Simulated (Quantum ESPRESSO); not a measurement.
Single-point calculation of PtTe (part 2 of 2)

PtTe (R-3m, 4 atoms in the cell); Kohn-Sham DFT of a periodic cell, PBEsol, GBRV 1.5 PBEsol, no spin polarisation (Quantum ESPRESSO 7.5); cutoff 612.26 eV, 8×8×8 k-mesh, fermi-dirac of 0.05 eV. The structure derives from an entry of the Crystallography Open Database. The volume is scaled by 0.94.

**Log, continued**
```
   -39.7979 -39.7458 -39.7226 -39.5855 -39.4785 -39.4695   1.3404   1.4994
     6.9461   7.0532   7.6858   7.6964   7.9671   8.8437   9.4032   9.7991
    10.0859  10.1712  10.7797  11.2604  11.3407  12.7124  12.9556  14.4191
    16.5226  17.4673  19.4409  20.5021  21.4992  22.6960  23.6239

          k = 0.8886 0.5130-0.3525 (  2936 PWs)   bands (ev):

   -39.7859 -39.7693 -39.7015 -39.5896 -39.4861 -39.4659   1.2534   1.3217
     6.1782   6.8669   7.7949   7.8204   8.9685   9.0767   9.5357  10.2046
    10.3024  10.5957  10.5994  11.3441  11.4003  11.8178  12.1338  16.0962
    17.3994  18.1093  18.8615  18.9287  19.3734  20.3462  25.3517

          k = 0.0000 0.0000 0.1322 (  2931 PWs)   bands (ev):

   -39.7664 -39.7664 -39.6057 -39.6057 -39.5821 -39.4563  -0.5387   1.0535
     6.1576   7.3061   7.3061   8.0053   8.0053   8.5158   9.9869   9.9869
    11.1319  11.1319  11.4320  13.5635  14.1056  14.1056  15.4608  16.3224
    16.3224  17.8120  19.4145  19.8481  19.8481  21.5005  21.5030

          k = 0.0000-0.2565 0.1762 (  2930 PWs)   bands (ev):

   -39.7695 -39.7674 -39.6330 -39.6031 -39.5557 -39.4562  -0.3335   1.0691
     6.3744   7.3263   7.4058   7.7939   8.2414   8.5035   9.6661   9.7878
    11.0797  11.1554  11.5220  12.9516  13.7499  13.8145  14.6680  16.2764
    16.4769  18.5688  19.5244  19.7113  19.8403  20.6595  21.6140

          k = 0.0000-0.5130 0.2203 (  2934 PWs)   bands (ev):

   -39.7766 -39.7692 -39.6663 -39.5972 -39.5241 -39.4570   0.1533   1.2571
     6.5505   6.9107   7.4642   8.1421   8.3991   8.8486   9.3554   9.7633
    10.7370  10.9825  11.3568  11.9861  12.4873  13.3339  13.8123  15.5116
    16.7798  18.2105  18.6125  20.7766  20.7848  21.4127  21.9495

          k = 0.0000 1.2825-0.0881 (  2927 PWs)   bands (ev):

   -39.7832 -39.7697 -39.6916 -39.5918 -39.4987 -39.4610   0.7333   1.4970
     6.1723   6.7242   7.7042   8.5056   8.8904   8.9425   9.2041   9.6819
    10.3961  10.6807  11.1197  11.5042  11.5836  12.5859  13.3518  15.0430
    15.6174  17.7551  18.2436  21.4990  22.0319  22.5516  22.8852

          k = 0.0000 1.0260-0.0441 (  2934 PWs)   bands (ev):

   -39.7859 -39.7693 -39.7015 -39.5896 -39.4861 -39.4659   1.0399   1.5716
     6.1604   6.5261   7.8984   8.3737   8.6781   8.9627   9.7120  10.1077
    10.2175  10.5897  10.5949  11.1509  11.3019  12.0059  13.4581  14.9330
    15.4996  17.5535  18.1283  21.3710  22.3617  22.7900  22.9958

          k = 0.0000 0.7695 0.0000 (  2924 PWs)   bands (ev):

   -39.7832 -39.7697 -39.6916 -39.5918 -39.4987 -39.4610   0.6746   1.5688
     6.3882   6.5988   7.7798   8.4059   8.7977   8.9103   9.3335   9.6697
    10.3971  10.6757  10.6996  11.1175  11.4381  12.7917  14.2689  14.8733
    16.6276  17.4680  18.2359  20.4485  21.1929  22.6965  23.2004

          k = 0.0000 0.5130 0.0441 (  2921 PWs)   bands (ev):

   -39.7766 -39.7692 -39.6663 -39.5972 -39.5241 -39.4570   0.0719   1.3898
     6.5380   7.0048   7.5269   7.8434   8.8053   8.8157   9.2166   9.2304
    10.8181  11.0086  11.2182  11.3627  13.0765  13.8731  14.9010  15.1954
    16.6547  17.6620  18.7743  19.8334  21.1889  21.2816  22.3600

          k =-0.2221-0.1283 0.2203 (  2917 PWs)   bands (ev):

   -39.7695 -39.7674 -39.6330 -39.6031 -39.5557 -39.4562  -0.2856   0.9779
     6.5356   7.3457   7.3729   7.8220   8.1998   8.5532   9.6501   9.6985
    11.0984  11.1621  11.5218  12.1858  14.0295  14.4867  15.2571  15.6417
    16.2784  18.2074  18.6832  20.1089  20.5996  20.6851  22.2326

          k =-0.2221-0.3848 0.2643 (  2922 PWs)   bands (ev):

   -39.7757 -39.7676 -39.6582 -39.5987 -39.5321 -39.4565   0.0732   1.0748
     6.7832   7.0544   7.5804   7.7854   8.4525   8.6175   9.2863   9.7770
    10.9168  10.9511  11.5184  11.6529  12.9527  14.0077  14.2714  15.2632
    16.8657  18.5225  19.4786  19.8262  19.9987  20.9768  21.9308

          k =-0.2221 1.4108-0.0441 (  2928 PWs)   bands (ev):

   -39.7846 -39.7655 -39.6859 -39.5926 -39.5067 -39.4590   0.6039   1.3322
     6.4373   6.9597   7.7076   8.2963   8.3820   8.8512   9.2500   9.8389
    10.4827  10.5324  11.3200  11.4858  11.8951  13.1588  13.2698  15.0414
    16.0992  18.5362  19.0836  20.1817  21.1943  21.5483  22.2729

          k =-0.2221 1.1543 0.0000 (  2938 PWs)   bands (ev):

   -39.7908 -39.7617 -39.7048 -39.5886 -39.4877 -39.4647   1.0583   1.5300
     6.2504   6.8218   7.8834   8.3069   8.3512   8.8707   9.1783  10.2144
    10.4109  10.6113  10.8568  11.1489  11.5197  12.1489  12.8196  14.9583
    15.6223  18.5715  18.8231  19.8074  21.7394  22.6807  23.6601

          k =-0.2221 0.8978 0.0441 (  2933 PWs)   bands (ev):

   -39.7908 -39.7617 -39.7048 -39.5886 -39.4877 -39.4647   0.9946   1.6059
     6.3305   6.7204   7.8813   8.0396   8.5470   9.0390   9.7102  10.0243
    10.2078  10.5450  10.8928  10.9372  11.3923  11.4566  13.2323  15.3273
    16.4543  18.5018  18.8766  19.5844  20.7482  22.5574  23.4661

          k =-0.2221 0.6413 0.0881 (  2929 PWs)   bands (ev):

   -39.7846 -39.7655 -39.6859 -39.5926 -39.5067 -39.4590   0.4815   1.5051
     6.6149   6.8100   7.7547   7.8801   8.5005   9.1269   9.3640   9.5241
    10.4280  10.5744  11.1631  11.3568  12.1662  12.3722  13.6934  15.6919
    17.4925  18.3970  18.9208  19.7121  19.9214  21.6935  22.3736

          k =-0.4443-0.2565 0.3084 (  2914 PWs)   bands (ev):

   -39.7766 -39.7692 -39.6663 -39.5972 -39.5241 -39.4570   0.2879   1.0400
     6.9178   7.1755   7.5167   7.6515   8.7219   8.7819   9.3150   9.4160
    10.3641  10.9820  11.2909  11.3854  13.4096  13.5904  14.4161  15.6329
    15.9681  18.0429  19.1711  20.2081  20.5382  21.1631  21.8407

          k =-0.4443 1.5391 0.0000 (  2926 PWs)   bands (ev):

   -39.7846 -39.7655 -39.6859 -39.5926 -39.5067 -39.4590   0.6992   1.1971
     6.5564   7.3868   7.6208   7.8634   8.5098   8.8227   9.1110   9.7102
    10.4108  10.4853  11.3057  11.4270  12.0347  12.6861  14.5057  14.8929
    16.3122  17.9064  19.3480  20.0837  20.5629  21.4001  22.3857

          k =-0.4443 1.2825 0.0441 (  2933 PWs)   bands (ev):

   -39.7941 -39.7552 -39.7085 -39.5876 -39.4891 -39.4637   1.1305   1.4172
     6.5489   7.3605   7.5775   8.1175   8.3558   8.6291   9.0306   9.2738
    10.5206  10.5956  10.9653  11.2731  12.0105  12.0934  13.5663  14.5417
    16.0121  17.3968  20.2985  20.6162  21.1963  21.4816  22.9091

          k =-0.4443 1.0260 0.0881 (  2945 PWs)   bands (ev):

   -39.7979 -39.7458 -39.7226 -39.5855 -39.4785 -39.4695   1.2543   1.6001
     6.7475   7.0547   7.4577   7.8974   8.1852   8.9591   9.4654   9.7093
     9.9536  10.6267  10.7443  11.1743  11.5445  12.2253  12.3560  14.9595
    16.4789  17.4692  20.3158  20.5437  21.3831  22.0277  22.8851

          k =-0.4443 0.7695 0.1322 (  2940 PWs)   bands (ev):

   -39.7940 -39.7552 -39.7086 -39.5876 -39.4891 -39.4637   0.9561   1.6397
     6.4813   7.0056   7.3491   8.2179   8.6829   8.8422   9.3513   9.9521
    10.3785  10.6357  10.7987  11.1964  11.3646  11.5886  12.6737  15.4235
    17.0395  18.4255  19.7842  19.9401  21.2893  21.3202  21.9289

          k = 1.1107 0.6413-0.3084 (  2927 PWs)   bands (ev):

   -39.7832 -39.7697 -39.6916 -39.5918 -39.4986 -39.4610   0.9542   1.2051
     6.3426   7.1945   7.6861   7.8610   8.7149   9.0790   9.1739   9.6601
    10.4613  10.6102  11.1856  11.3568  11.9093  12.1783  13.0845  16.0564
    16.1998  18.2894  19.0615  19.5464  19.9267  20.6325  23.7169

          k = 1.1107 0.3848-0.2643 (  2939 PWs)   bands (ev):

   -39.7908 -39.7617 -39.7048 -39.5886 -39.4877 -39.4647   1.2442   1.3123
     6.3500   7.0610   7.8724   7.9282   8.4676   8.7543   9.3069   9.9532
    10.2934  10.6979  10.8100  11.0534  11.5104  12.2000  13.0896  15.1978
    16.5351  17.7426  18.9616  19.7260  20.1669  22.4315  23.6498

          k = 1.1107 0.1283-0.2203 (  2936 PWs)   bands (ev):

   -39.7979 -39.7458 -39.7226 -39.5855 -39.4785 -39.4695   1.3072   1.5369
     6.8545   7.0987   7.5305   7.8081   8.0645   8.8782   9.4221   9.7486
     9.9290  10.4445  10.7694  11.2334  11.3867  12.5516  12.7553  14.6256
    16.7954  17.0441  19.9726  20.4471  21.4918  22.5583  22.8193

          k = 1.1107-0.1283-0.1762 (  2934 PWs)   bands (ev):

   -39.7979 -39.7458 -39.7226 -39.5855 -39.4785 -39.4695   1.2027   1.6664
     6.6804   6.8863   7.4893   7.9325   8.2820   9.0151   9.6692   9.7354
    10.3017  10.5531  10.5867  11.0977  11.6796  11.9002  11.9950  14.8762
    16.6029  18.3751  20.0656  20.4217  20.4888  22.9570  23.1204

          k = 0.8886 0.5130-0.2203 (  2940 PWs)   bands (ev):

   -39.7859 -39.7693 -39.7015 -39.5896 -39.4861 -39.4659   1.1767   1.4046
     6.1588   6.8244   7.8098   7.9069   8.9172   9.0415   9.5737  10.2078
    10.2740  10.5980  10.6348  11.3019  11.4958  11.5487  12.5116  15.8697
    16.7940  18.1446  18.5519  19.6532  19.6818  20.8009  24.5374

          k = 0.8886 0.2565-0.1762 (  2926 PWs)   bands (ev):

   -39.7908 -39.7617 -39.7048 -39.5886 -39.4877 -39.4647   1.0565   1.5230
     6.3559   6.9027   7.8013   8.0186   8.4423   8.9408   9.8088   9.9835
    10.0637  10.5964  10.9076  10.9576  11.3172  11.5035  13.5526  15.1375
    17.1065  18.1897  18.9010  19.4362  19.7831  22.5902  23.7423

          k = 0.6664 0.3848-0.1322 (  2933 PWs)   bands (ev):

   -39.7832 -39.7697 -39.6916 -39.5918 -39.4987 -39.4610   0.7268   1.4863
     6.4230   6.8168   7.7693   8.0917   8.8491   8.8634   9.3870   9.6619
    10.3604  10.6500  10.6783  11.1804  11.5348  12.5684  14.0798  15.3013
    17.1545  17.9068  18.2531  19.4055  20.4238  21.9349  23.3978

          k = 0.0000 0.0000 0.2643 (  2924 PWs)   bands (ev):

   -39.7664 -39.7664 -39.6057 -39.6057 -39.5821 -39.4563  -0.4008   0.7887
     6.5735   7.3138   7.3138   7.9853   7.9853   8.4529   9.9975   9.9975
    11.1383  11.1383  11.4399  12.6335  14.2637  14.2637  15.9872  15.9872
    16.2249  17.7152  19.1660  20.0377  20.0377  21.5868  21.5869

          k = 0.0000-0.2565 0.3084 (  2926 PWs)   bands (ev):

   -39.7695 -39.7674 -39.6330 -39.6031 -39.5557 -39.4562  -0.1755   0.7955
     6.7658   7.3226   7.4006   7.8047   8.2289   8.3493   9.8305   9.8326
    11.0429  11.1509  11.5534  12.5324  13.5781  13.6886  14.4175  16.3666
    16.9221  18.6457  19.4259  19.6271  19.6904  20.8959  21.9449

          k = 0.0000 1.5391 0.0000 (  2933 PWs)   bands (ev):

   -39.7766 -39.7692 -39.6663 -39.5972 -39.5241 -39.4570   0.2997   1.0346
     6.6979   6.9858   7.4479   8.1470   8.2955   8.8421   9.4323   9.9680
    10.6004  10.9583  11.3535  12.2766  12.3525  13.1140  13.3481  15.8991
    16.4097  18.3839  18.8565  20.2191  21.0108  21.3852  22.2265

          k = 0.0000 1.2825 0.0441 (  2931 PWs)   bands (ev):

   -39.7832 -39.7697 -39.6916 -39.5918 -39.4986 -39.4610   0.8351   1.3600
     6.1636   6.9335   7.6700   8.2808   8.8234   9.0542   9.1243   9.6816
    10.4834  10.6423  11.2050  11.8020  11.9397  12.3253  12.6773  15.3782
    15.4999  18.2394  18.2588  20.5700  21.5243  22.4485  23.0835

          k = 0.0000 1.0260 0.0881 (  2935 PWs)   bands (ev):

   -39.7859 -39.7693 -39.7015 -39.5896 -39.4861 -39.4659   1.0940   1.5024
     6.1366   6.6964   7.8500   8.1306   8.7974   8.9838   9.6487  10.2073
    10.2135  10.5960  10.6667  11.1689  11.3745  11.7369  13.0345  15.3858
    16.0085  18.0089  18.1440  20.4256  20.9623  21.7232  23.6103

          k =-0.2221-0.1283 0.3525 (  2936 PWs)   bands (ev):

   -39.7695 -39.7674 -39.6330 -39.6031 -39.5557 -39.4562  -0.0986   0.6792
     6.9402   7.3691   7.3922   7.7845   8.1869   8.3886   9.7395   9.8041
    11.0600  11.1574  11.5566  11.9563  13.4523  14.3411  15.4148  15.4885
    16.7076  18.2363  18.8134  20.0965  20.3564  20.7773  22.5781

          k =-0.2221 1.6673 0.0441 (  2924 PWs)   bands (ev):

   -39.7757 -39.7676 -39.6582 -39.5987 -39.5321 -39.4565   0.2591   0.8106
     6.9427   7.1615   7.5835   7.8429   8.2424   8.6135   9.3344  10.0435
    10.8030  10.9081  11.5733  11.6396  12.6591  13.4266  14.7508  15.3843
    16.6621  18.3196  19.1493  20.0647  20.4501  21.2645  21.8887

          k =-0.2221 1.4108 0.0881 (  2936 PWs)   bands (ev):

   -39.7846 -39.7655 -39.6859 -39.5926 -39.5067 -39.4590   0.7476   1.1450
     6.4364   7.2371   7.6955   8.1443   8.4138   8.8244   9.1462   9.7395
    10.4025  10.5832  11.3295  11.4687  12.2752  12.8260  13.6512  15.0812
    15.7079  18.1286  19.2196  20.1697  21.0637  22.2636  22.4528

          k =-0.2221 1.1543 0.1322 (  2936 PWs)   bands (ev):

   -39.7908 -39.7617 -39.7048 -39.5886 -39.4877 -39.4647   1.1526   1.4149
     6.2840   6.9915   7.8656   8.1022   8.4552   8.7299   9.1962  10.0649
    10.3712  10.6965  10.8065  11.1284  11.5396  12.3712  12.8623  15.0494
    15.8340  18.1830  18.9399  19.6950  21.1727  22.7052  23.3723

          k = 1.3329 0.7695-0.2643 (  2913 PWs)   bands (ev):

   -39.7766 -39.7692 -39.6663 -39.5972 -39.5241 -39.4570   0.4788   0.8003
     6.8336   7.4618   7.4831   7.5934   8.5411   8.8006   9.3977   9.7095
    10.3504  10.9585  11.3180  11.5741  13.1680  13.2133  14.0176  15.7815
    16.0062  18.2142  19.6217  19.8471  20.5747  21.2001  21.8149

          k = 1.3329 0.5130-0.2203 (  2931 PWs)   bands (ev):

   -39.7846 -39.7655 -39.6859 -39.5926 -39.5067 -39.4590   0.8329   1.0437
     6.4842   7.4751   7.6507   7.9218   8.4857   8.7935   9.0717   9.6828
    10.3820  10.5736  11.3352  11.4611  12.3203  12.6342  14.1016  15.0702
    15.7933  17.8206  19.2784  20.3182  20.8686  21.8383  22.6911

          k = 1.3329 0.2565-0.1762 (  2932 PWs)   bands (ev):

   -39.7941 -39.7552 -39.7085 -39.5876 -39.4891 -39.4637   1.2353   1.3028
     6.5577   7.4715   7.6688   8.0606   8.2760   8.5763   8.9669   9.1530
    10.5268  10.5912  11.0086  11.2757  12.1819  12.1939  13.8743  14.2825
    15.8038  17.0585  20.4325  21.0375  21.3823  21.3842  22.7885

          k = 1.1107 0.6413-0.1762 (  2930 PWs)   bands (ev):

   -39.7832 -39.7697 -39.6916 -39.5918 -39.4986 -39.4610   0.9574   1.2085
     6.2351   7.1285   7.6634   8.0379   8.7263   9.1139   9.1145   9.6724
    10.5035  10.6087  11.2517  11.7713  12.0290  12.1740  12.5841  15.5685
    15.9179  18.2679  18.7768  19.8431  20.6694  21.4766  23.4460

          k = 0.0000 0.0000 0.3965 (  2939 PWs)   bands (ev):

   -39.7664 -39.7664 -39.6057 -39.6057 -39.5821 -39.4563  -0.1789   0.4518
     7.0733   7.3219   7.3219   7.9647   7.9647   8.3322  10.0095  10.0095
    11.1421  11.1421  11.4568  11.9042  14.4970  14.4970  15.5996  15.5996
    16.8292  17.7293  18.6360  20.1698  20.1698  21.7430  21.7430

          k = 0.0000 1.7956 0.0881 (  2930 PWs)   bands (ev):

   -39.7695 -39.7674 -39.6330 -39.6031 -39.5557 -39.4562   0.0565   0.4768
     7.1278   7.3330   7.4296   7.8334   8.1660   8.2084   9.8337   9.9749
    10.9906  11.1482  11.6155  11.9583  13.4113  13.7882  14.6291  16.1822
    17.0741  18.6918  19.2161  19.5657  19.6959  21.2460  22.2697

          k = 0.0000 1.5391 0.1322 (  2932 PWs)   bands (ev):

   -39.7766 -39.7692 -39.6663 -39.5972 -39.5241 -39.4570   0.4893   0.7922
     6.7656   7.2383   7.4554   7.8927   8.4021   8.8236   9.4496   9.9322
    10.4718  10.9469  11.3315  11.9274  12.6607  13.0579  13.6035  16.0079
    16.1075  18.3020  19.4055  19.8449  20.8704  21.1706  22.1821

          k = 1.5550 0.8978-0.2203 (  2945 PWs)   bands (ev):

   -39.7695 -39.7674 -39.6330 -39.6031 -39.5557 -39.4562   0.1531   0.3647
     7.1658   7.3522   7.5423   7.7471   8.1813   8.1910   9.7954   9.9563
    10.9961  11.1509  11.6566  11.7503  13.2776  14.0289  15.0696  15.8141
    16.9898  18.4199  19.1010  19.7476  19.9779  21.0997  22.4475

          k = 1.5550 0.6413-0.1762 (  2928 PWs)   bands (ev):

   -39.7757 -39.7676 -39.6582 -39.5987 -39.5321 -39.4565   0.4380   0.6007
     6.9391   7.2884   7.6098   7.9334   8.0525   8.6137   9.3537  10.1625
    10.7602  10.8842  11.6032  11.6561  12.5515  13.1524  15.1202  15.2761
    16.5594  18.2433  19.0035  20.1856  20.7325  21.2262  21.8871

          k = 0.0000 0.0000-0.5287 (  2918 PWs)   bands (ev):

   -39.7664 -39.7664 -39.6057 -39.6057 -39.5821 -39.4563   0.0940   0.1342
     7.3255   7.3255   7.3444   7.9559   7.9559   8.2303  10.0149  10.0149
    11.1430  11.1430  11.5086  11.5739  14.6547  14.6547  15.3832  15.3832
    17.0742  18.0173  18.1035  20.2089  20.2089  21.8316  21.8316

     the Fermi energy is    13.2994 ev

!    total energy              =    -474.04494895 Ry
     estimated scf accuracy    <          3.5E-10 Ry
     smearing contrib. (-TS)   =      -0.00115340 Ry
     internal energy E=F+TS    =    -474.04379554 Ry

     The total energy is F=E-TS. E is the sum of the following terms:
     one-electron contribution =    -212.67040326 Ry
     hartree contribution      =     133.06863196 Ry
     xc contribution           =    -142.40148453 Ry
     ewald contribution        =    -252.04053972 Ry

     convergence has been achieved in  11 iterations

     Computing stress (Cartesian axis) and pressure

     negative rho (up, down):  3.482E-01 0.000E+00
          total   stress  (Ry/bohr**3)                   (kbar)     P=      108.18
   0.00083084   0.00000000  -0.00000000          122.22        0.00       -0.00
   0.00000000   0.00083084   0.00000000            0.00      122.22        0.00
  -0.00000000   0.00000000   0.00054446           -0.00        0.00       80.09

=------------------------------------------------------------------------------=
   JOB DONE.
=------------------------------------------------------------------------------=
```

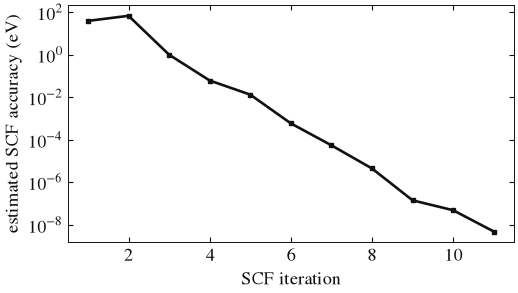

**Figure 1.** Convergence of the self-consistent field: estimated SCF accuracy against the iteration. The field takes 11 iterations in all.

The run was set up as follows.

**Input file**
```
&CONTROL
  calculation = 'scf'
  prefix = 'pwscf'
  outdir = './tmp'
  pseudo_dir = './pseudo'
  tstress = .true.
  disk_io = 'nowf'
/
&SYSTEM
  ibrav = 0
  nat = 4
  ntyp = 2
  ecutwfc = 45
  ecutrho = 360
  nbnd = 31
  occupations = 'smearing'
  smearing = 'fd'
  degauss = 0.00367493
/
&ELECTRONS
  conv_thr = 8d-10
  electron_maxstep = 120
  mixing_beta = 0.5
/
ATOMIC_SPECIES
Pt   195.0840 pt_pbesol_v1.4.uspp.F.UPF
Te   127.6000 te_pbesol_v1.uspp.F.UPF
CELL_PARAMETERS angstrom
   1.9411146507    1.1207030661    6.5250558655
  -1.9411146507    1.1207030661    6.5250558655
   0.0000000000   -2.2414061323    6.5250558655
ATOMIC_POSITIONS crystal
Pt     0.1296666667    0.1296666667    0.1296666667
Pt     0.8703333333    0.8703333333    0.8703333333
Te     0.4020000000    0.4020000000    0.4020000000
Te     0.5980000000    0.5980000000    0.5980000000
K_POINTS automatic
8 8 8 0 0 0
```

Command:
```bash
OMP_NUM_THREADS=1 mpirun -n 2 pw.x -nk 2 -in pw.in > pw.out
```

**Results in brief**

```json
{"quantity": "outcome", "value": "converged"}
{"quantity": "space group (tolerance 0.01 Å)", "value": "R-3m (166)"}
{"quantity": "electrons treated", "value": "44"}
{"quantity": "free energy", "value": "−6449.7101 eV"}
{"quantity": "Fermi energy", "value": "13.299 eV"}
{"quantity": "gap on the k-point mesh", "value": "none (metallic)"}
{"quantity": "pressure", "value": "10.82 GPa"}
{"quantity": "hardware", "value": "2 threads of Arm Neoverse V1, 24 GiB of memory available, shared host"}
{"quantity": "wall time", "value": "2.9 min (CPU time 5.7 min)"}
{"quantity": "peak memory", "value": "0.48 GiB"}
```

**Remarks**

Notes on the run: negative rho. Spin–orbit coupling is left out, which matters for Pt. The cell is under a pressure of 10.8 GPa at this level, so it is not at its volume of zero pressure.
